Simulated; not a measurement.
# SiO2: random displacements, part 2 of 2

Aim: for SiO2, see what random moves of the atoms cost.

DFT PBEsol, scalar-relativistic, plane waves, PAW. Earlier steps stand in the parts before.

### 7 rms move = 0.210 Å

File input.yaml:

```yaml
crystal:
  lattice:
    - [-2.452851539, 2.3913679276, 3.7007502555]
    - [2.3882976023, -2.4257914032, 3.6816446943]
    - [2.4142952786, 2.3872351429, -3.7225779938]
  atoms:
    - { symbol: Si, position: [0.0349717856, 0.0664981852, 0.049987894] }
    - { symbol: Si, position: [0.7567168911, 0.2322556978, 0.5021476753] }
    - { symbol: O, position: [1.00513151, 0.6155821893, 0.8884236751] }
    - { symbol: O, position: [0.376582687, 0.2685025713, 0.3765918502] }
    - { symbol: O, position: [0.7177906223, 0.0776230281, 0.0297696414] }
    - { symbol: O, position: [0.8588065039, -0.0104616717, 0.653079264] }
basis:
  ecutwfc: 420
kpoints:
  mp_grid: { grid: [8, 8, 8] }
hamiltonian:
  xc: pbesol
scf:
  occupations: { method: gaussian, width: 0.05 }
output:
  forces: true
  stress: true
  eigenvalues: true
```

Run with:

```console
$ dft run input.yaml --threads 4 --pin off --max-ram 9216MiB --backend cpu --events-out ev --progress --plain --runs-dir out
```

The log of the run:

```text
Warning: RAYON_NUM_THREADS=4 ignored (pool sized by the plan → 4); use --threads N
Engine: dft, x86_64-unknown-linux-gnu
Pseudopotentials: kind: paw
Pseudopotential: Si, paw, valence charge 4, recommended cutoff 420 eV (normal), Si.paw
Pseudopotential: O, paw, valence charge 6, recommended cutoff 420 eV (normal), O.paw
Functional definition: PBEsol
  exchange = pbesol_x
  correlation = pbesol_c
Crystal: 6 atoms, lattice volume = 84.698 Å³
Basis set: ecut = 420 eV, 1647 PW (Γ), exchange–correlation on 72×72×72 points (8 copies of the dense FFT grid, shifted against one another)
Bands: 22, of which v1, the nominal top of the filled ones, is band 16 counted from 1 (15 counted from 0)
Symmetry: 1 space group operations
Space group: P1 (ITA 1), of the structure as read, at distance tolerance 4.4e-5 Å
k-points: 260 of 512 (time reversal used)
Non-local potential: Si, projectors of the file, l = 0: 2, l = 1: 2, l = 2: 2
Non-local potential: O, projectors of the file, l = 0: 2, l = 1: 2, l = 2: 1
PAW form: soft (Blöchl's): semilocal exchange-correlation on the pseudo side does not see the compensation charge
PAW frozen core: Si, regenerated for the run's functional, and the local potential with it (the file was generated under x = pbe(κ = 0.804, μ = 0.2195149727645171), c = pbe(β = 0.06672455060314922))
PAW frozen core: O, regenerated for the run's functional, and the local potential with it (the file was generated under x = pbe(κ = 0.804, μ = 0.2195149727645171), c = pbe(β = 0.06672455060314922))
PAW one-centre angular grid: Si, 110 points (default); XC on 64 Gauss nodes
PAW one-centre angular grid: O, 110 points (default); XC on 64 Gauss nodes
Initial density: superposition of atomic densities (neutral atoms: chi_scale 0, normalization atom), corrected by the library's trained network
Initial wavefunctions: pseudopotential atomic-orbital guess
Functional: x = pbesol(κ = 0.804, μ = 0.12345679012345678), c = pbesol(β = 0.046)
SCF iter   1: F=—  HF=-3489.269337 eV  |F-HF|=—  |Δ(HF+E_count)|=         —  Δρ=1.09e-2  dr2=7.38e-2  ethr=1.77e-3  ⟨swp⟩=6.9  Hψ=34661  notcnv=0  defer=1
preconditioner: auto → none  [insulator: Δε(μ)=4.038 eV  Ē_g=15.438 eV  σ=0.050 eV  W_gap=1.00  n_scr=14 (ndim 8)  ℏωp=22.8 eV  f_vac=0.183  D(μ)=0.00/eV (n_scr^D=0)  ε∞_Penn≈3.2]
SCF iter   2: F=—  HF=-3489.255414 eV  |F-HF|=—  |Δ(HF+E_count)|=   1.39e-2  Δρ=4.89e-3  dr2=1.56e-2  ethr=2.31e-4  ⟨swp⟩=2.0  Hψ=12379  notcnv=0  defer=349
SCF iter   3: F=—  HF=-3489.251308 eV  |F-HF|=—  |Δ(HF+E_count)|=   4.11e-3  Δρ=1.05e-3  dr2=4.08e-4  ethr=4.87e-5  ⟨swp⟩=2.0  Hψ=9478  notcnv=0  defer=89
automatic band count: iteration 3 solves 21 bands in place of 22: the levels show a gap, and the empty bands left out lie too high to hold charge; the band table lists the bands solved (type scf.n_extra_bands for more)
SCF iter   4: F=—  HF=-3489.251571 eV  |F-HF|=—  |Δ(HF+E_count)|=   2.63e-4  Δρ=4.90e-4  dr2=1.07e-4  ethr=1.27e-6  ⟨swp⟩=2.0  Hψ=8409  notcnv=0  defer=89
SCF iter   5: F=—  HF=-3489.251642 eV  |F-HF|=—  |Δ(HF+E_count)|=   7.06e-5  Δρ=1.20e-4  dr2=5.40e-6  ethr=3.35e-7  ⟨swp⟩=2.1  Hψ=8643  notcnv=0  defer=89
SCF iter   6: F=—  HF=-3489.251657 eV  |F-HF|=—  |Δ(HF+E_count)|=   1.57e-5  Δρ=4.23e-5  dr2=1.01e-6  ethr=1.69e-8  ⟨swp⟩=2.1  Hψ=8392  notcnv=0  defer=89
SCF iter   7: F=—  HF=-3489.251658 eV  |F-HF|=—  |Δ(HF+E_count)|=   4.32e-7  Δρ=1.98e-5  dr2=2.03e-7  ethr=3.17e-9  ⟨swp⟩=2.0  Hψ=8378  notcnv=0  defer=89
SCF iter   8: F=-3489.251658 eV  HF=-3489.251658 eV  |F-HF|=1.71e-8  |Δ(HF+E_count)|=   9.41e-8  Δρ=7.00e-6  dr2=2.14e-8  ethr=3.13e-10  ⟨swp⟩=7.5  Hψ=24043  notcnv=0
SCF 1 converged in 8 iterations: F = -3489.251658 eV  dr2 = 2.14e-8
SCF converged after 8 iterations
Free energy (F): -3489.251658 eV
Harris-Foulkes:  -3489.251658 eV  (|F-HF|=1.71e-8)
Internal energy: -3489.251658 eV  (E = F + TS)
E sigma→0 (E₀):  -3489.251658 eV
Fermi energy:    3.920965 eV
--- Per-component energies (eV) ---
  E_band       = -169.015374
  E_kinetic    = 800.702907
  E_local      = -2174.124333  (includes V_loc(G=0)·N_el)
  E_nonlocal   = 244.572108
  E_hartree    = 791.299961
  E_xc         = -402.994534
  E_vxc        = -470.338111  (∫ρ·V_xc dr)
  E_paw        = -1611.291859  (= ΣΔE_a)
  E_vpaw       = -152.437819  (= ΣTr[D̂ρ^β])
  E_aug_tail   = 0.010119  (compensation charges beyond the density's cutoff)
  E_ewald      = -1137.630300
  E_core_change = 0.204273  (= ΣΔE_core)
  E_smearing   = -0.000000  (= −TS)
  E_closure    = -0.000000  (closes the sum)
  Σ components = -3489.251658   (vs F -3489.251658, Δ=0.00e0)
--- Forces (eV/Å), atoms counted from 1 ---
  atom   1  Si    -4.63101778    -1.67469852    -8.94208747
  atom   2  Si     0.37812240    -0.44400775     2.07003192
  atom   3  O     -0.12685909    -0.37117619     0.99266554
  atom   4  O      1.93041693     8.18969689     5.39938580
  atom   5  O      6.53229228     1.35249597    -5.32593533
  atom   6  O     -4.08302297    -7.05239494     5.80597274
  max |Σ_I F_I| component: 8.45e-5 eV/Å
--- Stress (GPa, compression-positive) ---
       -4.316151       9.087146      -8.056499
        9.087128      23.057828      13.384808
       -8.056510      13.384814       7.275691
  P = ⅓ Tr σ = 8.6725 GPa (86.725 kbar)
--- Band table (eV; the first three rows and the last of 260) ---
  k-point 0: bands = ["-18.4456", "-16.8895", "-15.3033", "-14.3827", "-7.3771", "-4.7043", "-3.5621", "-3.3710", "-1.8450", "-1.0321", "-0.8772", "-0.3903", "0.3064", "0.7003", "1.5115", "1.6889", "5.9867", "8.9082", "10.1961", "11.6625", "11.9379"]
  k-point 1: bands = ["-18.3967", "-16.9346", "-15.3289", "-14.4026", "-7.2628", "-4.7552", "-3.5989", "-3.2439", "-1.8804", "-1.0841", "-0.8331", "-0.4620", "0.2636", "0.6203", "1.5161", "1.6873", "6.3191", "9.0673", "10.1199", "11.4439", "11.8211"]
  k-point 2: bands = ["-18.2625", "-17.0598", "-15.3895", "-14.4500", "-6.9432", "-4.9558", "-3.5308", "-3.0528", "-1.9384", "-1.2450", "-0.9005", "-0.5055", "0.2750", "0.3826", "1.5743", "1.6908", "7.0886", "9.3714", "10.0335", "11.1192", "11.5930"]
  k-point 259: bands = ["-18.1844", "-16.9322", "-15.7409", "-14.4818", "-6.4243", "-4.5557", "-3.7038", "-2.3845", "-2.1906", "-1.7946", "-1.0157", "-0.7340", "-0.0821", "0.5105", "0.8644", "1.8552", "8.0633", "8.5801", "10.1277", "10.4879", "11.8248"]
```

Wall time 5.5 s (4 threads of Intel Xeon 6975P-C (Granite Rapids), shared host); peak memory 0.68 GiB.

### 8 At rms move = 0.233 Å

File input.yaml:

```yaml
crystal:
  lattice:
    - [-2.37405, 2.37405, 3.744]
    - [2.37405, -2.37405, 3.744]
    - [2.37405, 2.37405, -3.744]
  atoms:
    - { symbol: Si, position: [0.0163182648, 0.0147575546, 0.0473157837] }
    - { symbol: Si, position: [0.7708379475, 0.2695486413, 0.4803441192] }
    - { symbol: O, position: [0.9271396856, 0.6006800284, 0.8046136879] }
    - { symbol: O, position: [0.3719972573, 0.2704115199, 0.3591277261] }
    - { symbol: O, position: [0.8059354703, 0.1361345948, 0.1723693408] }
    - { symbol: O, position: [0.8577713745, -0.0415323391, 0.6362293423] }
basis:
  ecutwfc: 420
kpoints:
  mp_grid: { grid: [8, 8, 8] }
hamiltonian:
  xc: pbesol
scf:
  occupations: { method: gaussian, width: 0.05 }
output:
  forces: true
  stress: true
  eigenvalues: true
```

Run with:

```console
$ dft run input.yaml --threads 4 --pin off --max-ram 9216MiB --backend cpu --events-out ev --progress --plain --runs-dir out
```

The log of the run:

```text
[... 34 lines left out ...]
SCF 1 converged in 8 iterations: F = -3487.846318 eV  dr2 = 1.53e-8
SCF converged after 8 iterations
Free energy (F): -3487.846318 eV
Harris-Foulkes:  -3487.846318 eV  (|F-HF|=7.45e-9)
Internal energy: -3487.846318 eV  (E = F + TS)
E sigma→0 (E₀):  -3487.846318 eV
Fermi energy:    4.480338 eV
--- Per-component energies (eV) ---
  E_band       = -179.274441
  E_kinetic    = 815.438782
  E_local      = -2335.113549  (includes V_loc(G=0)·N_el)
  E_nonlocal   = 250.367519
  E_hartree    = 860.365761
  E_xc         = -406.366176
  E_vxc        = -474.502264  (∫ρ·V_xc dr)
  E_paw        = -1614.728522  (= ΣΔE_a)
  E_vpaw       = -156.205851  (= ΣTr[D̂ρ^β])
  E_aug_tail   = 0.010394  (compensation charges beyond the density's cutoff)
  E_ewald      = -1058.024800
  E_core_change = 0.204273  (= ΣΔE_core)
  E_smearing   = -0.000000  (= −TS)
  E_closure    = -0.000000  (closes the sum)
  Σ components = -3487.846318   (vs F -3487.846318, Δ=0.00e0)
--- Forces (eV/Å), atoms counted from 1 ---
  atom   1  Si    -9.93069730     0.61294649     6.14061224
  atom   2  Si    -1.04353394    -0.08666949   -17.18706844
  atom   3  O     12.52561512     6.10060692     6.53183792
  atom   4  O     -1.12220083     2.60011420     0.94624984
  atom   5  O     -0.95435851    -5.26754871    -0.48149770
  atom   6  O      0.52527606    -3.95946709     4.04992652
  max |Σ_I F_I| component: 1.01e-4 eV/Å
--- Stress (GPa, compression-positive) ---
       63.594345      13.327796     -13.565316
       13.327797       6.578609      11.470743
      -13.565305      11.470753      21.685226
  P = ⅓ Tr σ = 30.6194 GPa (306.194 kbar)
--- Band table (eV; the first three rows and the last of 260) ---
  k-point 0: bands = ["-19.5722", "-17.2343", "-15.6839", "-13.9347", "-8.5263", "-5.2279", "-4.6736", "-3.9596", "-2.2161", "-1.4706", "-0.9170", "-0.2840", "0.2563", "0.6310", "1.8386", "2.2697", "6.6587", "9.4458", "10.3675", "11.7885", "12.4796"]
  k-point 1: bands = ["-19.5381", "-17.2740", "-15.7129", "-13.9477", "-8.4002", "-5.3181", "-4.6212", "-3.8460", "-2.3035", "-1.4891", "-0.9202", "-0.3641", "0.1671", "0.5990", "1.8865", "2.2402", "6.9601", "9.4486", "10.3844", "11.6594", "12.3482"]
  k-point 2: bands = ["-19.4500", "-17.3773", "-15.7786", "-13.9792", "-8.0615", "-5.5600", "-4.4815", "-3.5632", "-2.5016", "-1.6031", "-0.9275", "-0.5907", "0.0350", "0.5211", "1.9781", "2.2098", "7.7001", "9.4030", "10.4241", "11.5320", "12.2986"]
  k-point 259: bands = ["-19.4232", "-17.1904", "-16.1186", "-14.0434", "-7.6531", "-5.1110", "-4.3088", "-3.1808", "-3.0516", "-1.8442", "-1.0413", "-0.5897", "-0.3300", "0.2436", "1.2293", "2.2083", "9.0772", "9.5263", "11.0293", "11.4161", "11.8963"]
```

Run time: 5.8 s. Hardware: 4 threads of Intel Xeon 6975P-C (Granite Rapids), shared host; peak memory 0.69 GiB.

### 9 Changing settings: chi_scale 0.1, mixing.algorithm anderson, mixing.beta 0.1, ecutwfc left out

Changes to input.yaml since step 8:

```diff
@@ -12,4 +12,2 @@
     - { symbol: O, position: [0.8577713745, -0.0415323391, 0.6362293423] }
-basis:
-  ecutwfc: 420
 kpoints:
@@ -20,5 +18,7 @@
   occupations: { method: gaussian, width: 0.05 }
+  initial_density: { chi_scale: 0.1 }
+  mixing: { algorithm: anderson, beta: 0.1 }
 output:
   forces: true
+  eigenvalues: true
   stress: true
-  eigenvalues: true
```

Run with:

```console
$ dft run input.yaml --threads 4 --pin off --max-ram 9216MiB --backend cpu --events-out ev --progress --plain --runs-dir out
```

The log of the run:

```text
Warning: RAYON_NUM_THREADS=4 ignored (pool sized by the plan → 4); use --threads N
[... 7 set-up lines as earlier in the session ...]
Crystal: 6 atoms, lattice volume = 84.406 Å³
Basis set: ecut = 420 eV, 1637 PW (Γ), exchange–correlation on 72×72×72 points (8 copies of the dense FFT grid, shifted against one another)
Bands: 22, of which v1, the nominal top of the filled ones, is band 16 counted from 1 (15 counted from 0)
[... 2 set-up lines as earlier in the session ...]
k-points: 260 of 512 (time reversal used)
[... 7 set-up lines as earlier in the session ...]
Initial density: superposition of atomic densities (chi_scale 0.1, normalization cell, long waves kept (reshape's long-wave potential 0.02 eV rms))
[... 2 set-up lines as earlier in the session ...]
SCF iter   1: F=—  HF=-3492.515886 eV  |F-HF|=—  |Δ(HF+E_count)|=         —  Δρ=1.39e-1  dr2=1.45e1  ethr=3.10e-3  ⟨swp⟩=7.1  Hψ=34976  notcnv=0
preconditioner: auto → none  [insulator: Δε(μ)=5.986 eV  Ē_g=18.082 eV  σ=0.050 eV  W_gap=1.00  n_scr=14 (ndim 8)  ℏωp=22.9 eV  f_vac=0.116  D(μ)=0.00/eV (n_scr^D=0)  ε∞_Penn≈2.6]
SCF iter   2: F=—  HF=-3490.499757 eV  |F-HF|=—  |Δ(HF+E_count)|=    2.02e0  Δρ=1.06e-1  dr2=8.48e0  ethr=3.10e-3  ⟨swp⟩=2.4  Hψ=12289  notcnv=0  defer=399  κ⁻¹=1.0e0(r=1)
SCF iter   3: F=—  HF=-3487.930624 eV  |F-HF|=—  |Δ(HF+E_count)|=    2.57e0  Δρ=4.18e-2  dr2=5.74e-1  ethr=3.10e-3  ⟨swp⟩=4.3  Hψ=12381  notcnv=0  defer=139  κ⁻¹=5.7e-5(r=2)
automatic band count: iteration 3 solves 21 bands in place of 22: the levels show a gap, and the empty bands left out lie too high to hold charge; the band table lists the bands solved (type scf.n_extra_bands for more)
SCF iter   4: F=—  HF=-3487.849428 eV  |F-HF|=—  |Δ(HF+E_count)|=   8.12e-2  Δρ=1.80e-2  dr2=1.32e-1  ethr=1.79e-3  ⟨swp⟩=3.0  Hψ=11948  notcnv=0  defer=260  κ⁻¹=7.2e-6(r=3)
SCF iter   5: F=—  HF=-3487.846261 eV  |F-HF|=—  |Δ(HF+E_count)|=   3.17e-3  Δρ=1.12e-2  dr2=5.11e-2  ethr=4.13e-4  ⟨swp⟩=2.0  Hψ=6236  notcnv=0  κ⁻¹=6.4e-6(r=4)
automatic band count: iteration 5 solves 20 bands in place of 21: the levels show a gap, and the empty bands left out lie too high to hold charge; the band table lists the bands solved (type scf.n_extra_bands for more)
SCF iter   6: F=—  HF=-3487.846862 eV  |F-HF|=—  |Δ(HF+E_count)|=   6.02e-4  Δρ=3.12e-3  dr2=5.03e-3  ethr=1.60e-4  ⟨swp⟩=2.9  Hψ=10217  notcnv=0  κ⁻¹=4.0e-7(r=5)
SCF iter   7: F=—  HF=-3487.846379 eV  |F-HF|=—  |Δ(HF+E_count)|=   4.83e-4  Δρ=1.90e-3  dr2=2.59e-3  ethr=1.57e-5  ⟨swp⟩=2.5  Hψ=10372  notcnv=0  κ⁻¹=2.3e-7(r=6)
SCF iter   8: F=—  HF=-3487.846316 eV  |F-HF|=—  |Δ(HF+E_count)|=   6.31e-5  Δρ=7.72e-4  dr2=2.97e-4  ethr=8.09e-6  ⟨swp⟩=2.0  Hψ=8797  notcnv=0  κ⁻¹=9.5e-8(r=7)
SCF iter   9: F=—  HF=-3487.846319 eV  |F-HF|=—  |Δ(HF+E_count)|=   3.20e-6  Δρ=4.24e-4  dr2=8.38e-5  ethr=9.28e-7  ⟨swp⟩=2.0  Hψ=9100  notcnv=0  κ⁻¹=3.2e-8(r=7)
SCF iter  10: F=—  HF=-3487.846310 eV  |F-HF|=—  |Δ(HF+E_count)|=   8.65e-6  Δρ=2.39e-4  dr2=1.89e-5  ethr=2.62e-7  ⟨swp⟩=2.2  Hψ=8293  notcnv=0  κ⁻¹=7.3e-7(r=7)
SCF iter  11: F=—  HF=-3487.846317 eV  |F-HF|=—  |Δ(HF+E_count)|=   6.72e-6  Δρ=6.70e-5  dr2=1.68e-6  ethr=5.89e-8  ⟨swp⟩=2.2  Hψ=8617  notcnv=0  κ⁻¹=2.4e-8(r=7)
SCF iter  12: F=—  HF=-3487.846317 eV  |F-HF|=—  |Δ(HF+E_count)|=   1.09e-7  Δρ=4.40e-5  dr2=7.64e-7  ethr=5.26e-9  ⟨swp⟩=3.0  Hψ=10621  notcnv=0  κ⁻¹=3.1e-6(r=7)
SCF iter  13: F=—  HF=-3487.846318 eV  |F-HF|=—  |Δ(HF+E_count)|=   4.04e-7  Δρ=1.71e-5  dr2=1.18e-7  ethr=2.39e-9  ⟨swp⟩=2.0  Hψ=8305  notcnv=0  κ⁻¹=1.0e-5(r=7)
SCF iter  14: F=-3487.846318 eV  HF=-3487.846318 eV  |F-HF|=1.99e-9  |Δ(HF+E_count)|=   2.70e-8  Δρ=1.40e-5  dr2=7.63e-8  ethr=3.13e-10  ⟨swp⟩=4.9  Hψ=22466  notcnv=0
SCF 1 converged in 14 iterations: F = -3487.846318 eV  dr2 = 7.63e-8
SCF converged after 14 iterations
Stability not checked: this state was not tested for a lower state beside it, because the mixer in use, unlike msr1, does not test its closes by its own steps (another_mixer; see scf.mixing.algorithm and scf.lower_state_search)
Free energy (F): -3487.846318 eV
Harris-Foulkes:  -3487.846318 eV  (|F-HF|=1.99e-9)
Internal energy: -3487.846318 eV  (E = F + TS)
E sigma→0 (E₀):  -3487.846318 eV
Fermi energy:    4.480305 eV
--- Per-component energies (eV) ---
  E_band       = -179.274981
  E_kinetic    = 815.438890
  E_local      = -2335.114427  (includes V_loc(G=0)·N_el)
  E_nonlocal   = 250.368032
  E_hartree    = 860.366126
  E_xc         = -406.366109
  E_vxc        = -474.502168  (∫ρ·V_xc dr)
  E_paw        = -1614.728698  (= ΣΔE_a)
  E_vpaw       = -156.205967  (= ΣTr[D̂ρ^β])
  E_aug_tail   = 0.010394  (compensation charges beyond the density's cutoff)
  E_ewald      = -1058.024800
  E_core_change = 0.204273  (= ΣΔE_core)
  E_smearing   = -0.000000  (= −TS)
  E_closure    = -0.000000  (closes the sum)
  Σ components = -3487.846318   (vs F -3487.846318, Δ=0.00e0)
--- Forces (eV/Å), atoms counted from 1 ---
  atom   1  Si    -9.93052888     0.61297461     6.14051831
  atom   2  Si    -1.04394689    -0.08676859   -17.18716961
  atom   3  O     12.52578769     6.10059878     6.53178951
  atom   4  O     -1.12229077     2.60020962     0.94630733
  atom   5  O     -0.95443955    -5.26752140    -0.48166813
  atom   6  O      0.52522915    -3.95955630     4.04990559
  max |Σ_I F_I| component: 3.17e-4 eV/Å
--- Stress (GPa, compression-positive) ---
       63.594851      13.328076     -13.564485
       13.328075       6.578763      11.470587
      -13.564471      11.470598      21.685388
  P = ⅓ Tr σ = 30.6197 GPa (306.197 kbar)
--- Band table (eV; the first three rows and the last of 260) ---
  k-point 0: bands = ["-19.5723", "-17.2342", "-15.6840", "-13.9347", "-8.5264", "-5.2279", "-4.6736", "-3.9597", "-2.2162", "-1.4706", "-0.9170", "-0.2840", "0.2563", "0.6310", "1.8387", "2.2697", "6.6586", "9.4457", "10.3675", "11.7883"]
  k-point 1: bands = ["-19.5382", "-17.2739", "-15.7129", "-13.9477", "-8.4003", "-5.3181", "-4.6213", "-3.8461", "-2.3036", "-1.4892", "-0.9202", "-0.3641", "0.1670", "0.5990", "1.8865", "2.2402", "6.9600", "9.4485", "10.3843", "11.6593"]
  k-point 2: bands = ["-19.4501", "-17.3772", "-15.7787", "-13.9791", "-8.0616", "-5.5600", "-4.4816", "-3.5632", "-2.5017", "-1.6031", "-0.9275", "-0.5907", "0.0349", "0.5211", "1.9782", "2.2098", "7.7000", "9.4029", "10.4240", "11.5319"]
  k-point 259: bands = ["-19.4233", "-17.1903", "-16.1187", "-14.0434", "-7.6531", "-5.1110", "-4.3088", "-3.1809", "-3.0517", "-1.8442", "-1.0412", "-0.5897", "-0.3300", "0.2437", "1.2293", "2.2083", "9.0771", "9.5262", "11.0292", "11.4161"]
```

Run time: 8.1 s. Hardware: 4 threads of Intel Xeon 6975P-C (Granite Rapids), shared host; peak memory 0.68 GiB.

```tsv
run	ending	energy change	pressure (GPa)	gap (eV)	force (eV/Å)	cycles	time
step 8	converged	0	30.6	4.36	17.22	8	5.8 s
variant	converged	0.0 meV/atom	30.6	4.36	17.22	14	8.1 s
```

Same state: the changed start and mixing leaves the energy within 0.5 meV/atom. Cost: 14 SCF cycles against 8, 8.1 s against 5.8 s.

### 10 Results of the scan

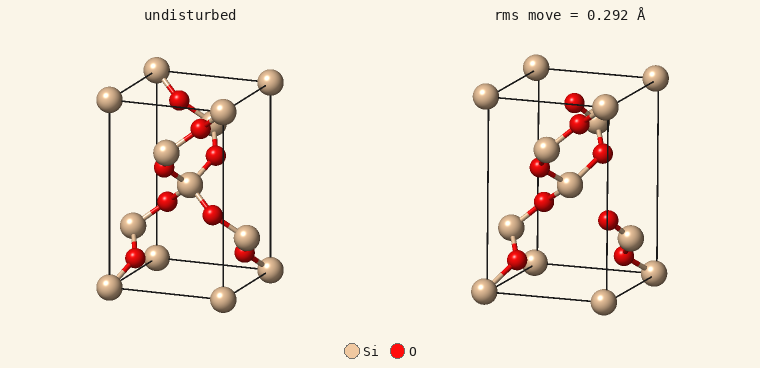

The undisturbed cell and the costliest point of the scan, at one scale, with neighbouring cells.

The scan, with free energies counted from the undisturbed cell:

```tsv
rms move (Å)	ΔE (meV/atom)	largest force (eV/Å)	shortest distance (Å)	pressure (GPa)	gap on the mesh (eV)
0.000	0.0	0.01	1.62	1.1	5.97
0.055	73.9	6.07	1.51	5.2	5.78
0.099	215.8	11.02	1.46	4.0	5.13
0.210	657.7	10.21	1.43	8.7	4.13
0.233	891.9	17.22	1.38	30.6	4.36
0.292	997.1	17.00	1.41	-1.3	2.37
```

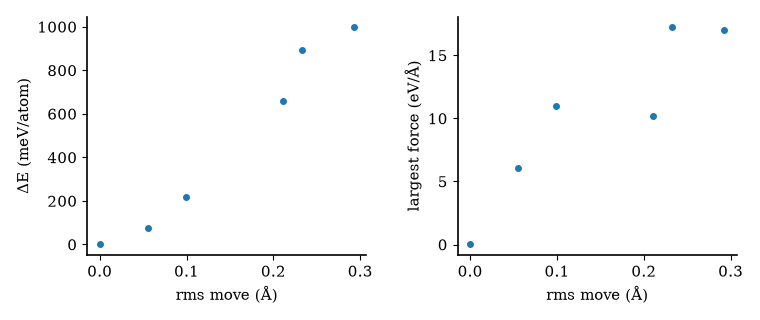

ΔE and largest force along the scan.

### 11 Results

What follows sums up all 2 parts.

| quantity | value |
| --- | --- |
| costliest cell | 997.1 meV/atom at an rms move of 0.292 Å |
| step 9, run with chi_scale 0.1, mixing.algorithm anderson, mixing.beta 0.1, ecutwfc left out (against step 8) | 0.0 meV/atom |

**Reading.** The cost runs from 73.9 to 997.1 meV/atom. Energy over the square of the rms move lies between 11.7 and 24.4 eV/Å² per atom; a harmonic solid under isotropic random moves would keep it roughly constant, while strain and close contacts change it. The gap on the mesh stays between 2.37 and 5.97 eV. Where forces pass 15 eV/Å atoms stand far too close, the PAW spheres overlap strongly and those numbers are rough.
